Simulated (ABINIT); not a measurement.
**WSi$_{2}$: geometry relaxation (part 3 of 4)**

Continued. System: WSi$_{2}$ (I4/mmm, 3 atoms in the cell). Method: Kohn-Sham DFT of a periodic cell, PBEsol, JTH PAW PBE v2.0, no spin polarisation (ABINIT 10.8.3); cutoff 435.38 eV, 12×12×12 k-mesh, fermi-dirac of 0.05 eV. The structure derives from an entry of the Crystallography Open Database.

Geometry of the input (Å; fractional positions):
```
-1.6069  1.6069  3.9150
1.6069  -1.6069  3.9150
1.6069  1.6069  -3.9150
W  0.0000  0.0000  0.0000
Si 0.6653  0.6653  -0.0000
Si 0.3347  0.3347  0.0000
```

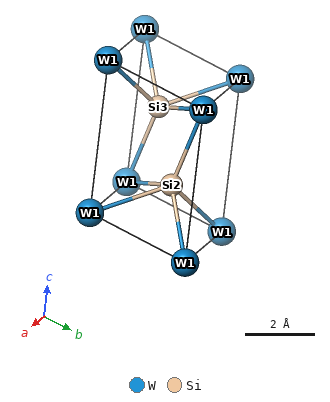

**Figure 1.** The geometry at step 1 of the log (ball-and-stick view of the reduced cell, seen slightly off an axis; atoms are numbered from 1 in the order of the input).

Log, continued
```
 Cartesian components of stress tensor (hartree/bohr^3)
  sigma(1 1)= -7.22829906E-07  sigma(3 2)=  0.00000000E+00
  sigma(2 2)= -7.22829906E-07  sigma(3 1)=  0.00000000E+00
  sigma(3 3)=  1.68681735E-06  sigma(2 1)=  0.00000000E+00

--- !ResultsGS
iteration_state: {dtset: 1, itime: 6, icycle: 1, }
comment   : Summary of ground state results
lattice_vectors:
- [ -3.0266175,   3.0266175,   7.3894829, ]
- [  3.0266175,  -3.0266175,   7.3894829, ]
- [  3.0266175,   3.0266175,  -7.3894829, ]
lattice_lengths: [   8.53963,    8.53963,    8.53963, ]
lattice_angles: [138.484, 138.484,  60.162, ] # degrees, (23, 13, 12)
lattice_volume:   2.7076288E+02
convergence: {deltae:  2.560E-10, res2:  7.058E-11, residm:  2.579E-07, diffor: null, }
etotal    :  -7.71069049E+01
entropy   :   0.00000000E+00
fermie    :   3.97700230E-01
cartesian_stress_tensor: # hartree/bohr^3
- [ -7.22829906E-07,   0.00000000E+00,   0.00000000E+00, ]
- [  0.00000000E+00,  -7.22829906E-07,   0.00000000E+00, ]
- [  0.00000000E+00,   0.00000000E+00,   1.68681735E-06, ]
pressure_GPa:  -2.3650E-03
xred      :
- [ -3.4681E-21,  -2.9107E-20,  -4.0948E-20,  W]
- [  6.6557E-01,   6.6557E-01,   1.1373E-19, Si]
- [  3.3443E-01,   3.3443E-01,  -7.4866E-20, Si]
cartesian_forces: # hartree/bohr
- [ -1.95229004E-20,  -5.97037326E-21,  -4.51750905E-21, ]
- [ -2.00447270E-20,  -2.00447270E-20,   6.66111011E-05, ]
- [  3.95676274E-20,   2.60151002E-20,  -6.66111011E-05, ]
force_length_stats: {min:   2.09092536E-20, max:   6.66111011E-05, mean:   4.44074007E-05, }
...

 Integrated electronic density in atomic spheres:
 ------------------------------------------------
 Atom  Sphere_radius  Integrated_density
    1        2.41189         11.89170646
    2        1.90945          1.56769372
    3        1.90945          1.56769372

---OUTPUT-----------------------------------------------------------------------

 Cartesian coordinates (xcart) [bohr]
 -2.01533344368717E-19 -4.63375218009371E-20  6.18786148334085E-20
  4.28056028597978E-16 -4.27367618188890E-16  9.83641787612361E+00
  1.90072090949120E-16 -1.90525270596607E-16  4.94254795148294E+00
 Reduced coordinates (xred)
 -3.46806321672119E-21 -2.91065561077955E-20 -4.09484954881414E-20
  6.65568754327150E-01  6.65568754327150E-01  1.13726033906848E-19
  3.34431245672850E-01  3.34431245672850E-01 -7.48656953405561E-20
 Cartesian forces (fcart) [Ha/bohr]; max,rms= 6.66111E-05 3.14008E-05 (free atoms)
 -1.95229004199533E-20 -5.97037326388448E-21 -4.51750905202293E-21
 -2.00447269653495E-20 -2.00447269653496E-20  6.66111010737034E-05
  3.95676273853028E-20  2.60151002292340E-20 -6.66111010737034E-05
 Gradient of E wrt nuclear positions in reduced coordinates (gred)
 -7.63625992072491E-21  7.44003718264751E-20  4.37763323369084E-20
 -4.92221593253754E-04 -4.92221593253755E-04  4.92221593253754E-04
  4.92221593253754E-04  4.92221593253754E-04 -4.92221593253754E-04
 Scale of Primitive Cell (acell) [bohr]
  8.53963024541143E+00  8.53963024541143E+00  8.53963024541143E+00
 Real space primitive translations (rprimd) [bohr]
 -3.02661750101951E+00  3.02661750101951E+00  7.38948291380327E+00
  3.02661750101951E+00 -3.02661750101951E+00  7.38948291380328E+00
  3.02661750101951E+00  3.02661750101951E+00 -7.38948291380327E+00
 Unitary Cell Volume (ucvol) [Bohr^3]=  2.70762876091934E+02
 Angles (23,13,12)= [degrees]
  1.38484171465805E+02  1.38484171465805E+02  6.01622709434538E+01
 Lengths [Bohr]
  8.53963024541143E+00  8.53963024541143E+00  8.53963024541143E+00
 Stress tensor in cartesian coordinates (strten) [Ha/bohr^3]
 -7.22829906152356E-07  0.00000000000000E+00  0.00000000000000E+00
  0.00000000000000E+00 -7.22829906138478E-07  0.00000000000000E+00
  0.00000000000000E+00  0.00000000000000E+00  1.68681735345302E-06
 Total energy (etotal) [Ha]= -7.71069049145266E+01

 Difference of energy with previous step (new-old):
           Absolute (Ha)=-8.85203E-08
           Relative     =-1.14802E-09

--- Iteration: ( 7/60) Internal Cycle: (1/1)
--------------------------------------------------------------------------------

---SELF-CONSISTENT-FIELD CONVERGENCE--------------------------------------------

--- !BeginCycle
iteration_state: {dtset: 1, itime: 7, icycle: 1, }
solver: {iscf: 17, nstep: 100, nline: 4, wfoptalg: 10, }
tolerances: {tolvrs: 1.00E-09, }
...

     iter   Etot(hartree)      deltaE(h)  residm     nres2
 ETOT  1  -77.106905069671    -7.711E+01 6.295E-06 2.716E-05
 ETOT  2  -77.106904982271     8.740E-08 2.365E-07 3.853E-06
 ETOT  3  -77.106904970927     1.134E-08 1.840E-07 3.946E-07
 ETOT  4  -77.106904968368     2.559E-09 2.055E-07 7.185E-09
 ETOT  5  -77.106904967651     7.176E-10 1.595E-07 1.030E-09
 ETOT  6  -77.106904967321     3.297E-10 1.760E-07 6.993E-11

 At SCF step    6       nres2   =  6.99E-11 < tolvrs=  1.00E-09 =>converged.

 Cartesian components of stress tensor (hartree/bohr^3)
  sigma(1 1)=  2.36830679E-08  sigma(3 2)=  0.00000000E+00
  sigma(2 2)=  2.36830680E-08  sigma(3 1)=  0.00000000E+00
  sigma(3 3)=  7.96809524E-07  sigma(2 1)=  0.00000000E+00

--- !ResultsGS
iteration_state: {dtset: 1, itime: 7, icycle: 1, }
comment   : Summary of ground state results
lattice_vectors:
- [ -3.0267572,   3.0267572,   7.3889605, ]
- [  3.0267572,  -3.0267572,   7.3889605, ]
- [  3.0267572,   3.0267572,  -7.3889605, ]
lattice_lengths: [   8.53928,    8.53928,    8.53928, ]
lattice_angles: [138.480, 138.480,  60.168, ] # degrees, (23, 13, 12)
lattice_volume:   2.7076873E+02
convergence: {deltae:  3.297E-10, res2:  6.993E-11, residm:  1.760E-07, diffor: null, }
etotal    :  -7.71069050E+01
entropy   :   0.00000000E+00
fermie    :   3.97683854E-01
cartesian_stress_tensor: # hartree/bohr^3
- [  2.36830679E-08,   0.00000000E+00,   0.00000000E+00, ]
- [  0.00000000E+00,   2.36830680E-08,   0.00000000E+00, ]
- [  0.00000000E+00,   0.00000000E+00,   7.96809524E-07, ]
pressure_GPa:  -8.2788E-03
xred      :
- [ -1.0360E-20,  -4.0724E-20,  -5.6785E-20,  W]
- [  6.6559E-01,   6.6559E-01,   1.2671E-19, Si]
- [  3.3441E-01,   3.3441E-01,  -8.1031E-20, Si]
cartesian_forces: # hartree/bohr
- [ -3.27737710E-22,  -4.53933942E-23,  -4.27048382E-31, ]
- [ -3.91167066E-22,   6.72336798E-22,   2.38627996E-06, ]
- [  7.18904776E-22,  -6.26943404E-22,  -2.38627996E-06, ]
force_length_stats: {min:   3.30866388E-22, max:   2.38627996E-06, mean:   1.59085331E-06, }
...

 Integrated electronic density in atomic spheres:
 ------------------------------------------------
 Atom  Sphere_radius  Integrated_density
    1        2.41189         11.89395078
    2        1.90945          1.56772750
    3        1.90945          1.56772750

---OUTPUT-----------------------------------------------------------------------

 Cartesian coordinates (xcart) [bohr]
 -2.63779001862192E-19 -7.99720460584942E-20  4.21228037735578E-20
  4.68173475569382E-16 -4.67406421171483E-16  9.83602003957298E+00
  1.50014077288473E-16 -1.50504599185509E-16  4.94190093953786E+00
 Reduced coordinates (xred)
 -1.03604581270286E-20 -4.07241348059645E-20 -5.67853682765750E-20
  6.65588891257205E-01  6.65588891257205E-01  1.26712243457415E-19
  3.34411108742795E-01  3.34411108742795E-01 -8.10309284564540E-20
 Cartesian forces (fcart) [Ha/bohr]; max,rms= 2.38628E-06 1.12490E-06 (free atoms)
 -3.27737709980386E-22 -4.53933942289527E-23 -4.27048381885976E-31
 -3.91167065853052E-22  6.72336798434371E-22  2.38627996438674E-06
  7.18904775833438E-22 -6.26943404205418E-22 -2.38627996438674E-06
 Gradient of E wrt nuclear positions in reduced coordinates (gred)
 -8.54587695750455E-22  8.54587702061343E-22  1.12937726405755E-21
 -1.76321283738713E-05 -1.76321283738713E-05  1.76321283738713E-05
  1.76321283738713E-05  1.76321283738713E-05 -1.76321283738713E-05
 Scale of Primitive Cell (acell) [bohr]
  8.53927723924831E+00  8.53927723924831E+00  8.53927723924831E+00
 Real space primitive translations (rprimd) [bohr]
 -3.02675722948943E+00  3.02675722948943E+00  7.38896048955542E+00
  3.02675722948944E+00 -3.02675722948944E+00  7.38896048955542E+00
  3.02675722948943E+00  3.02675722948943E+00 -7.38896048955542E+00
 Unitary Cell Volume (ucvol) [Bohr^3]=  2.70768732785419E+02
 Angles (23,13,12)= [degrees]
  1.38480370729279E+02  1.38480370729279E+02  6.01680794315345E+01
 Lengths [Bohr]
  8.53927723924831E+00  8.53927723924831E+00  8.53927723924831E+00
 Stress tensor in cartesian coordinates (strten) [Ha/bohr^3]
  2.36830679338496E-08  0.00000000000000E+00  0.00000000000000E+00
  0.00000000000000E+00  2.36830679511968E-08  0.00000000000000E+00
  0.00000000000000E+00  0.00000000000000E+00  7.96809524243602E-07
 Total energy (etotal) [Ha]= -7.71069049673210E+01

 Difference of energy with previous step (new-old):
           Absolute (Ha)=-5.27944E-08
           Relative     =-6.84690E-10

--- Iteration: ( 8/60) Internal Cycle: (1/1)
--------------------------------------------------------------------------------

---SELF-CONSISTENT-FIELD CONVERGENCE--------------------------------------------

--- !BeginCycle
iteration_state: {dtset: 1, itime: 8, icycle: 1, }
solver: {iscf: 17, nstep: 100, nline: 4, wfoptalg: 10, }
tolerances: {tolvrs: 1.00E-09, }
...

     iter   Etot(hartree)      deltaE(h)  residm     nres2
 ETOT  1  -77.106904989200    -7.711E+01 1.894E+00 6.922E-06
 ETOT  2  -77.106904974468     1.473E-08 3.387E-04 1.041E-06
 ETOT  3  -77.106904972058     2.410E-09 9.189E-04 6.010E-08
 ETOT  4  -77.106904971812     2.457E-10 6.997E-06 1.596E-09
 ETOT  5  -77.106904971743     6.908E-11 1.548E-07 1.235E-10

 At SCF step    5       nres2   =  1.24E-10 < tolvrs=  1.00E-09 =>converged.

 Cartesian components of stress tensor (hartree/bohr^3)
  sigma(1 1)=  5.64612891E-08  sigma(3 2)=  0.00000000E+00
  sigma(2 2)=  5.64612891E-08  sigma(3 1)=  0.00000000E+00
  sigma(3 3)=  1.54154133E-07  sigma(2 1)=  0.00000000E+00

--- !ResultsGS
iteration_state: {dtset: 1, itime: 8, icycle: 1, }
comment   : Summary of ground state results
lattice_vectors:
- [ -3.0267822,   3.0267822,   7.3886891, ]
- [  3.0267822,  -3.0267822,   7.3886891, ]
- [  3.0267822,   3.0267822,  -7.3886891, ]
lattice_lengths: [   8.53906,    8.53906,    8.53906, ]
lattice_angles: [138.479, 138.479,  60.170, ] # degrees, (23, 13, 12)
lattice_volume:   2.7076326E+02
convergence: {deltae:  6.908E-11, res2:  1.235E-10, residm:  1.548E-07, diffor: null, }
etotal    :  -7.71069050E+01
entropy   :   0.00000000E+00
fermie    :   3.97690122E-01
cartesian_stress_tensor: # hartree/bohr^3
- [  5.64612891E-08,   0.00000000E+00,   0.00000000E+00, ]
- [  0.00000000E+00,   5.64612891E-08,   0.00000000E+00, ]
- [  0.00000000E+00,   0.00000000E+00,   1.54154133E-07, ]
pressure_GPa:  -2.6192E-03
xred      :
- [ -1.1250E-20,  -4.2338E-20,  -5.8845E-20,  W]
- [  6.6559E-01,   6.6559E-01,   1.2809E-19, Si]
- [  3.3441E-01,   3.3441E-01,  -8.3207E-20, Si]
cartesian_forces: # hartree/bohr
- [ -0.00000000E+00,  -4.23516474E-22,  -1.41172158E-22, ]
- [ -7.25287969E-22,  -3.01771495E-22,  -2.84638285E-06, ]
- [  7.25287969E-22,   7.25287969E-22,   2.84638285E-06, ]
force_length_stats: {min:   4.46425561E-22, max:   2.84638285E-06, mean:   1.89758857E-06, }
...

 Integrated electronic density in atomic spheres:
 ------------------------------------------------
 Atom  Sphere_radius  Integrated_density
    1        2.41189         11.89180736
    2        1.90945          1.56771652
    3        1.90945          1.56771652

---OUTPUT-----------------------------------------------------------------------

 Cartesian coordinates (xcart) [bohr]
 -2.72208370994620E-19 -8.40152401815043E-20  3.88439496736227E-20
  3.01540776053180E-16 -3.00765349616910E-16  9.83568904431692E+00
  4.05822748198049E-17 -4.10859725673729E-17  4.94168909132534E+00
 Reduced coordinates (xred)
 -1.12500306250651E-20 -4.23380170822681E-20 -5.88452657763400E-20
  6.65590942725743E-01  6.65590942725743E-01  1.28094189438113E-19
  3.34409057274257E-01  3.34409057274257E-01 -8.32068029649282E-20
 Cartesian forces (fcart) [Ha/bohr]; max,rms= 2.84638E-06 1.34180E-06 (free atoms)
 -0.00000000000000E+00 -4.23516473627150E-22 -1.41172157875717E-22
 -7.25287969067826E-22 -3.01771495440675E-22 -2.84638285414811E-06
  7.25287969067826E-22  7.25287969067826E-22  2.84638285414811E-06
 Gradient of E wrt nuclear positions in reduced coordinates (gred)
  2.32496932194118E-21 -2.38814962787129E-22  2.38814962787129E-22
  2.10310378772776E-05  2.10310378772776E-05 -2.10310378772776E-05
 -2.10310378772776E-05 -2.10310378772776E-05  2.10310378772776E-05
 Scale of Primitive Cell (acell) [bohr]
  8.53906011482765E+00  8.53906011482765E+00  8.53906011482765E+00
 Real space primitive translations (rprimd) [bohr]
 -3.02678224387723E+00  3.02678224387723E+00  7.38868906782113E+00
  3.02678224387723E+00 -3.02678224387723E+00  7.38868906782113E+00
  3.02678224387723E+00  3.02678224387723E+00 -7.38868906782113E+00
 Unitary Cell Volume (ucvol) [Bohr^3]=  2.70763261872066E+02
 Angles (23,13,12)= [degrees]
  1.38478907243304E+02  1.38478907243304E+02  6.01703160347914E+01
 Lengths [Bohr]
  8.53906011482765E+00  8.53906011482765E+00  8.53906011482765E+00
 Stress tensor in cartesian coordinates (strten) [Ha/bohr^3]
  5.64612890607830E-08  0.00000000000000E+00  0.00000000000000E+00
  0.00000000000000E+00  5.64612890815996E-08  0.00000000000000E+00
  0.00000000000000E+00  0.00000000000000E+00  1.54154132701867E-07
 Total energy (etotal) [Ha]= -7.71069049717429E+01

 Difference of energy with previous step (new-old):
           Absolute (Ha)=-4.42193E-09
           Relative     =-5.73481E-11

 At Broyd/MD step   8, gradients are converged :
  max grad (force/stress) = 1.5415E-05 < tolmxf= 5.0000E-05 ha/bohr (free atoms)

================================================================================

 ----iterations are completed or convergence reached----

 Mean square residual over all n,k,spin=   11.809E-11; max=  15.480E-08
 reduced coordinates (array xred) for    3 atoms
      -0.000000000000     -0.000000000000     -0.000000000000
       0.665590942726      0.665590942726      0.000000000000
       0.334409057274      0.334409057274     -0.000000000000
 rms dE/dt=  1.7172E-05; max dE/dt=  2.1031E-05; dE/dt below (all hartree)
    1       0.000000000000      0.000000000000      0.000000000000
    2       0.000021031038      0.000021031038     -0.000021031038
    3      -0.000021031038     -0.000021031038      0.000021031038

 cartesian coordinates (angstrom) at end:
    1     -0.00000000000000    -0.00000000000000     0.00000000000000
    2      0.00000000000000    -0.00000000000000     5.20482249224981
    3      0.00000000000000    -0.00000000000000     2.61502924872326

 cartesian forces (hartree/bohr) at end:
    1     -0.00000000000000    -0.00000000000000    -0.00000000000000
    2     -0.00000000000000    -0.00000000000000    -0.00000284638285
    3      0.00000000000000     0.00000000000000     0.00000284638285
 frms,max,avg= 1.3417977E-06 2.8463829E-06   0.000E+00  0.000E+00  0.000E+00 h/b

 cartesian forces (eV/Angstrom) at end:
    1     -0.00000000000000    -0.00000000000000    -0.00000000000000
    2     -0.00000000000000    -0.00000000000000    -0.00014636689129
    3      0.00000000000000     0.00000000000000     0.00014636689129
 frms,max,avg= 6.8998014E-05 1.4636689E-04   0.000E+00  0.000E+00  0.000E+00 e/A
 length scales=  8.539060114828  8.539060114828  8.539060114828 bohr
              =  4.518676012232  4.518676012232  4.518676012232 angstroms
 Fermi (or HOMO) energy (hartree) =   0.39769   Average Vxc (hartree)=  -0.46219
 Eigenvalues (hartree) for nkpt= 163  k points:
 kpt#   1, nband= 15, wtk=  0.00058, kpt=  0.0000  0.0000  0.0000 (reduced coord)
  -2.31621   -1.00276   -1.00180   -1.00180   -0.12326    0.14261    0.25916    0.27214
   0.29148    0.29148    0.42025    0.50063    0.50496    0.51299    0.51299
      occupation numbers for kpt#   1
   2.00000    2.00000    2.00000    2.00000    2.00000    2.00000    2.00000    2.00000
   2.00000    2.00000    0.00001    0.00000    0.00000    0.00000    0.00000
 prteigrs : prtvol=0 or 1, do not print more k-points.

--- !EnergyTerms
iteration_state     : {dtset: 1, itime: 8, icycle: 1, }
comment             : Components of total free energy in Hartree
kinetic             :  1.02650010244031E+01
hartree             :  1.59293681186911E+01
xc                  : -1.25372457049827E+01
Ewald energy        : -6.28018919740757E+01
psp_core            :  4.59374021902666E+00
local_psp           : -3.94126785041627E+01
PAW spherical_terms :  6.85686808134536E+00
internal            : -7.71068387397550E+01
'-kT*entropy'       : -6.77413296588363E-05
total_energy        : -7.71069064810846E+01
total_energy_eV     : -2.09818581448953E+03
...

--- !EnergyTermsDC
iteration_state     : {dtset: 1, itime: 8, icycle: 1, }
comment             : '"Double-counting" decomposition of free energy'
band_energy         : -7.77875398479082E+00
Ewald energy        : -6.28018919740757E+01
psp_core            :  4.59374021902666E+00
xc_dc               : -2.05152369515571E+01
PAW spherical_terms :  9.39530546098369E+00
internal            : -7.71068372304133E+01
'-kT*entropy'       : -6.77413296588363E-05
total_energy_dc     : -7.71069049717429E+01
total_energy_dc_eV  : -2.09818577341825E+03
...

--- !EnergyTermsWithPAWCore
iteration_state     : {dtset: 1, itime: 8, icycle: 1, }
comment             : 'Components of total free energy, including PAW core contributions'
Total energy        : -1.67173274021852E+04
Total energy DC     : -1.67173274006759E+04
Total energy (eV)   : -4.54901652941384E+05
Total energy DC (eV): -4.54901652900312E+05
...

 rms coord change=  1.9396E-04   atom, delta coord (reduced):
     1       -0.000000000000     -0.000000000000     -0.000000000000
     2        0.000290942608      0.000290942608      0.000000000000
     3       -0.000290942608     -0.000290942608     -0.000000000000

 Cartesian components of stress tensor (hartree/bohr^3)
  sigma(1 1)=  5.64612891E-08  sigma(3 2)=  0.00000000E+00
  sigma(2 2)=  5.64612891E-08  sigma(3 1)=  0.00000000E+00
  sigma(3 3)=  1.54154133E-07  sigma(2 1)=  0.00000000E+00

-Cartesian components of stress tensor (GPa)         [Pressure= -2.6192E-03 GPa]
- sigma(1 1)=  1.66114848E-03  sigma(3 2)=  0.00000000E+00
- sigma(2 2)=  1.66114848E-03  sigma(3 1)=  0.00000000E+00
- sigma(3 3)=  4.53537117E-03  sigma(2 1)=  0.00000000E+00

== END DATASET(S) ==============================================================
================================================================================

 -outvars: echo values of variables after computation  --------
            acell      8.5390601148E+00  8.5390601148E+00  8.5390601148E+00 Bohr
           etotal     -7.7106904972E+01
            fcart     -0.0000000000E+00 -4.2351647363E-22 -1.4117215788E-22
                      -7.2528796907E-22 -3.0177149544E-22 -2.8463828541E-06
                       7.2528796907E-22  7.2528796907E-22  2.8463828541E-06
            rprim     -3.5446316142E-01  3.5446316142E-01  8.6528130362E-01
                       3.5446316142E-01 -3.5446316142E-01  8.6528130362E-01
                       3.5446316142E-01  3.5446316142E-01 -8.6528130362E-01
           strten      5.6461289061E-08  5.6461289082E-08  1.5415413270E-07
                       0.0000000000E+00  0.0000000000E+00  0.0000000000E+00
           xangst     -1.4404646645E-19 -4.4458950442E-20  2.0555332935E-20
                       1.5956850674E-16 -1.5915816874E-16  5.2048224922E+00
                       2.1475214987E-17 -2.1741760356E-17  2.6150292487E+00
             xred     -1.1250030625E-20 -4.2338017082E-20 -5.8845265776E-20
                       6.6559094273E-01  6.6559094273E-01  1.2809418944E-19
                       3.3440905727E-01  3.3440905727E-01 -8.3206802965E-20
 Calculation completed.
```

Trajectory as extended XYZ (Å, eV, eV/Å), 8 frames, from step=0 to step=7
```
3
Lattice="-1.6069 1.6069 3.9150 1.6069 -1.6069 3.9150 1.6069 1.6069 -3.9150" Properties=species:S:1:pos:R:3:forces:R:3 step=0 energy=-2098.18396
W     0.0000    0.0000    0.0000    0.0000   0.0000   0.0000
Si    0.0000    0.0000    5.2092    0.0000   0.0000   0.0276
Si    0.0000    0.0000    2.6207    0.0000   0.0000  -0.0276
3
Lattice="-1.6038 1.6038 3.9097 1.6038 -1.6038 3.9097 1.6038 1.6038 -3.9097" Properties=species:S:1:pos:R:3:forces:R:3 step=1 energy=-2098.18549
W     0.0000    0.0000    0.0000    0.0000   0.0000   0.0000
Si    0.0000    0.0000    5.2026    0.0000   0.0000   0.0354
Si    0.0000    0.0000    2.6169    0.0000   0.0000  -0.0354
3
Lattice="-1.6020 1.6020 3.9084 1.6020 -1.6020 3.9084 1.6020 1.6020 -3.9084" Properties=species:S:1:pos:R:3:forces:R:3 step=2 energy=-2098.18571
W     0.0000    0.0000    0.0000    0.0000   0.0000   0.0000
Si    0.0000    0.0000    5.2014    0.0000   0.0000   0.0303
Si    0.0000    0.0000    2.6155    0.0000   0.0000  -0.0303
```

Run time: the PBEsol cell relaxation behind this (3 atoms in its input) took 15 min (wall time) on one thread of Intel Xeon Platinum 8375C (Ice Lake). Command: `abinit run.abi > log 2>&1`. The host was shared with other jobs.
